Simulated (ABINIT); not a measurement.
# Dielectric calculation of HfO2 (part 3 of 3)

HfO2 (3 atoms in the cell); Kohn-Sham DFT of a periodic cell, LDA, PseudoDojo NC SR LDA v0.4.1 standard, no spin polarisation (ABINIT 10.8.3); cutoff 952.4 eV, 4×4×4 k-mesh, fixed occupations. The structure derives from an entry of the Crystallography Open Database.

Geometry of the input (Å; fractional positions):
```
0.0000  2.5575  2.5575
2.5575  0.0000  2.5575
2.5575  2.5575  0.0000
Hf 0.0000  0.0000  0.0000
O  0.7500  0.7500  0.7500
O  0.2500  0.2500  0.2500
```

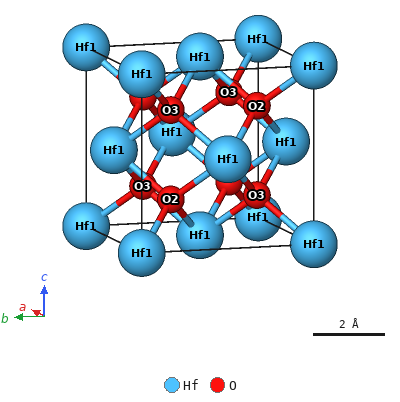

Fig. 1: The input geometry (ball-and-stick view of the cell 4 times as large as that of the calculation, set on its symmetry axes, seen at an oblique angle; atoms are numbered from 1 in the order of the input).

## File anaddb.abo, continued
```
 Effective charge tensors after
 imposition of the charge neutrality (if requested by user),
 and eventual restriction to some part :
   atom    displacement
         1         1    5.496742E+00   -1.131802E-16   -1.131383E-16
         1         2   -1.131802E-16    5.496742E+00    1.132221E-16
         1         3    1.131802E-16    1.131802E-16    5.496742E+00
         2         1   -2.748371E+00    5.659009E-17    5.656913E-17
         2         2    5.659009E-17   -2.748371E+00   -5.661105E-17
         2         3   -5.659009E-17   -5.659009E-17   -2.748371E+00
         3         1   -2.748371E+00    5.659009E-17    5.656913E-17
         3         2    5.659009E-17   -2.748371E+00   -5.661105E-17
         3         3   -5.659009E-17   -5.659009E-17   -2.748371E+00
 Now, the imaginary part of the dynamical matrix is zeroed

================================================================================

 anaddb : the run completed successfully.
```

The ABINIT run behind this (3 atoms in its input) needed 17 min of wall time on one thread of Intel Xeon Platinum 8259CL (Skylake/Cascade Lake). The host was shared, so the time is rough.
